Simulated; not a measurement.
System: InPt3, space group Pm-3m (No. 221), 4 atoms in the cell.

```cif
data_structure
_symmetry_space_group_name_H-M 'P 1'
_symmetry_Int_Tables_number 1
_cell_length_a 4.0490
_cell_length_b 4.0490
_cell_length_c 4.0490
_cell_angle_alpha 90.000
_cell_angle_beta 90.000
_cell_angle_gamma 90.000
_cell_volume 66.38
loop_
_atom_site_label
_atom_site_type_symbol
_atom_site_fract_x
_atom_site_fract_y
_atom_site_fract_z
_atom_site_occupancy
In1 In 0.00000 0.00000 0.00000 1
Pt1 Pt 0.50000 0.50000 0.00000 1
Pt2 Pt 0.00000 0.50000 0.50000 1
Pt3 Pt 0.50000 0.00000 0.50000 1
```

Level of theory: DFT PBE, scalar-relativistic, plane waves, PAW, no spin polarisation, 10×10×10 k mesh, Gaussian smearing of 0.1 eV.

What does the calculation give for the electronic structure? The path is Γ–X–M–Γ–R–X|R–M.

A metal: bands cross the Fermi level along this path. Bands cross the Fermi level on every line of the path. At X the nearest levels lie 0.70 eV below and 0.47 eV above the Fermi level. The density of states at the Fermi level isn't well fixed here: it changes fast, and within 0.3 eV it runs from 1.7 to 3.9 per eV and cell.

Spin-orbit coupling is left out, which matters for Pt.

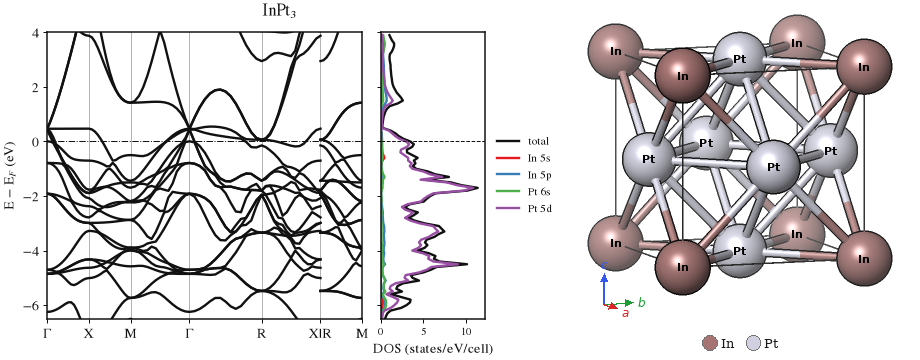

Band structure and density of states, beside the structure. Energies are counted from the Fermi level. The partial curves are projected on Löwdin-orthogonalised atomic shells.

The PBE single point behind this (4 atoms in its input) took 30 s on one thread of Intel Xeon 6975P-C (Granite Rapids). Launch command: `dft run input.yaml --threads 1 --pin off --max-ram 2560MiB --backend cpu --events-out ev --progress --plain --runs-dir out`. The host was shared, and the program was a development build.
